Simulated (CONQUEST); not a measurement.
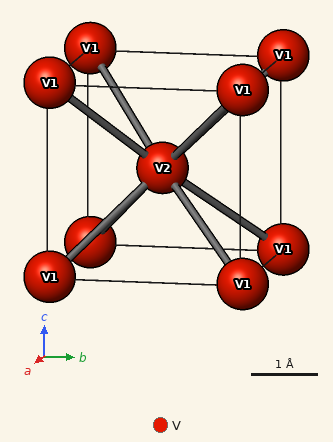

The input geometry (ball-and-stick view of the cell of the calculation, seen slightly off an axis; atoms are numbered from 1 in the order of the input). Near neighbours in the crystal (not all of them lie inside the picture): V has 8 V at 2.57 to 2.68 Å.

## Band-structure run, with input and output: V

System: V (P-1, 2 atoms in the cell).
Method: Kohn-Sham DFT of a periodic cell, PBE with D2, PseudoDojo NC PBE, spin-polarised (CONQUEST 1.3).

The structure derives from an entry of the Crystallography Open Database. It belongs to a series of runs on one base structure; here: atoms of the box moved at random by about 0.05 A.

## Input file
```
IO.Title V
IO.Coordinates coords.dat
IO.FractionalAtomicCoords F
IO.Iprint 2
IO.Iprint_init 1
General.NumberOfSpecies 2
General.PseudopotentialType hamann
General.DistanceUnits A
General.DFT_D2 T
AtomMove.TypeOfRun static
AtomMove.FullStress T
Grid.GridCutoff 150
DM.SolutionMethod diagon
Diag.MPMesh F
Diag.kT 0.00183747
minE.SCTolerance 1e-6
SC.MaxIters 100
Spin.SpinPolarised T
Spin.FixSpin F
SC.LinearMixingFactor 0.3
SC.MaxPulay 8
minE.SelfConsistent F
General.LoadRho T
Diag.KspaceLines T
Diag.NumKptLines 6
Diag.NumKpts 8
IO.writeDOS T
%block ChemicalSpeciesLabel
1 50.940 V_1
2 50.940 V_2
%endblock
%block V_1
Atom.SpinNeUp 7.5000
Atom.SpinNeDn 5.5000
%endblock
%block V_2
Atom.SpinNeUp 5.5000
Atom.SpinNeDn 7.5000
%endblock
%block Diag.KpointLines
0.000000 0.000000 0.000000
0.000000 0.500000 0.000000
0.000000 0.500000 0.000000
0.500000 0.500000 0.000000
0.500000 0.500000 0.000000
0.000000 0.000000 0.000000
0.000000 0.000000 0.000000
0.500000 0.500000 0.500000
0.500000 0.500000 0.500000
0.000000 0.500000 0.000000
0.500000 0.500000 0.000000
0.500000 0.500000 0.500000
%endblock
```

Machine: 1 thread of Intel Xeon (Granite Rapids), 64 GiB of memory available, shared host.

Launch command:
```bash
Conquest (self-consistent run, then this one in the same folder)
```

## What the program printed
```
Simulation cell dimensions:     3.0287 A  x     3.0287 A  x     3.0287 A

      Atomic coordinates (A )
         Atom         X         Y         Z  Species
            1    5.6487    0.0608    0.0442        1
            2    2.8027    2.8082    2.8502        2
    Using
        This calculation includes non-local pseudopotentials,
         with a maximum core radius of      7.77591621

    Job title: V
    Job to be run: static calculation

    Ground state search:
      Support functions represented with PAO basis
      1:1 PAO to SF mapping
      Spin-polarised electrons; population difference free
      Solving for the K matrix using diagonalisation
      Using Fermi-Dirac smearing

    Integration grid size:     32 x   32 x   32

    Integration grid spacing:  0.095 A  x 0.095 A  x 0.095 A

    Number of species:  2
    --------------------------------------------------------
    |   #  mass (au)  Charge (e)  SF Rad (A )  NSF  Label  |
    --------------------------------------------------------
    |   1     50.940      13.000        4.259   10  V_1    |
    |   2     50.940      13.000        4.259   10  V_2    |
    --------------------------------------------------------

    The functional used will be GGA PBE96

           radial cut-off to be used is taken to be max PAO cut-off radius for this species:    7.775916

           greatest ang. mom. for making density from PAOs:  2

           radial cut-off to be used is taken to be max PAO cut-off radius for this species:    7.775916

           greatest ang. mom. for making density from PAOs:  2
    Minimum blocs/proc is      512. Maximum blocs/proc is      512
    set_atom_dens: In set_atomic_density, electrons (spin=1):      13.000000000000
    set_atom_dens: In set_atomic_density, electrons (spin=2):      13.000000000000
 matrix_size & matrix_size_padH =           20          20

    Screened ion int: energy:    -114.021416926811 Ha

          Harris-Foulkes Energy            :      -147.488834512000437 Ha
          GroundState Energy (E-(1/2)TS)   :      -147.489394384132396 Ha
          Free Energy (E-TS)               :      -147.489954256264355 Ha
          DFT Total Energy                 :      -146.993824890900385 Ha
          Total number of electrons        :        26.000007031847719
          Number of electrons spin up      :        12.999666161683974
          Number of electrons spin down    :        13.000340870163745
          Spin polarisation (NeUP - NeDN)  :        -0.000674708479771
      | Number of electrons (u/d)=        12.999666       13.000341
      |* band energy as 2Tr[K.H] =       -32.444622740153768 Ha
      |  screened ion-ion energy =      -114.021416926811398 Ha
      |  Ha correction           =        -1.316654819354724 Ha
      |  XC correction           =         0.321088563913442 Ha
      | GS Energy as E-(1/2)TS   =      -147.489394384132396 Ha
      | Free Energy as E-TS      =      -147.489954256264355 Ha
      |* Harris-Foulkes energy   =      -147.488834512000437 Ha
      |* DFT total energy        =      -146.993824890900385 Ha
      |  estimated accuracy      =        -0.495009621100053 Ha
    get_E_and_F: Change in energy during last step of electronic optimisation:  0.00000E+00

    BIBLIOGRAPHY: Please consider citing the following references in the conquest.bib file

    CONQUEST:         Bowler2002pt, Miyazaki2004, Nakata2020
    Basis:            Bowler2019
    DM:               Bowler:2006xr
    Pseudopotentials: Hamann2013, Bowler2019
    XC functional:    Perdew1996
```

## File coords.dat
```
    3.0287000000     0.0000000000     0.0000000000
    0.0000000000     3.0287000000     0.0000000000
    0.0000000000     0.0000000000     3.0287000000
2
 -0.0395366498   0.0321738801   0.0234088223 1 T T T
  1.4831210743   1.4860528559   1.5082623130 2 T T T
```

## Results in brief

- outcome: converged
- space group (tolerance 0.01 Å): P-1 (2)
- electrons treated: 26
- Fermi energy of the self-consistent step: −6.527 eV
- gap on the band path: 0.00 eV
- net moment of the cell: 0.00 μB
- wall time: 5.4 s
- peak memory: 0.26 GiB

## Notes

Points of doubt noted for this run: output prints bohr positions as angstrom; small atomic basis.
